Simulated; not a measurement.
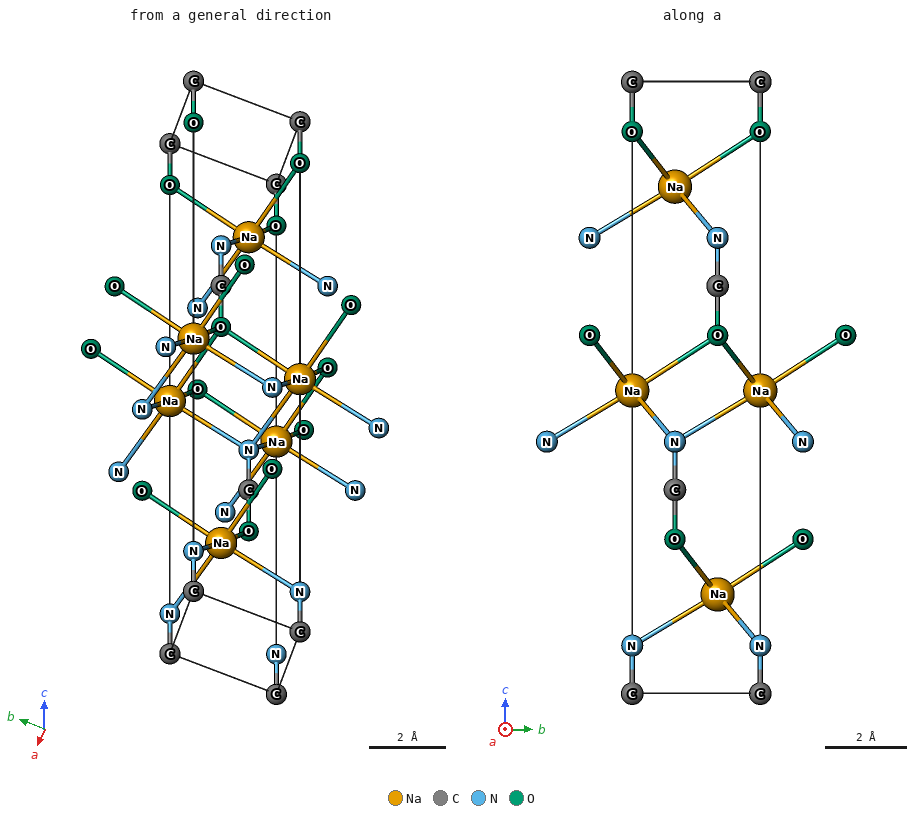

View from a general direction and along the a axis, drawn as a ball-and-stick model. The conventional unit cell is drawn as a box. A few atoms beyond the faces are included.

The composition is NaCNO.

Question: Which atoms are bonded to C?

Answer: One O and one N in a linear arrangement (about 1.2 Å to O, 1.2 Å to N).

Question: How many neighbours does Na have, and of what kind?

Answer: Each Na has three N and three O in a distorted octahedral arrangement (about 2.5 Å to N, 2.5 Å to O).

Question: Describe the connectivity.

Answer: With all bonds counted the structure is a three-dimensional framework. Leaving out the bonds to Na, what remains is separate CNO groups.

The cell started as a structure listed in the Materials Project. Earlier steps of the study may have refined or changed the cell and positions. It was run through an electronic-structure code as a DFT input.

Time and hardware: the run behind this (4 atoms in its input) took 3.1 min (wall time) on one thread of Arm Neoverse V1, with a peak memory of 2.8 GiB. The host was shared, and the program was a development build.
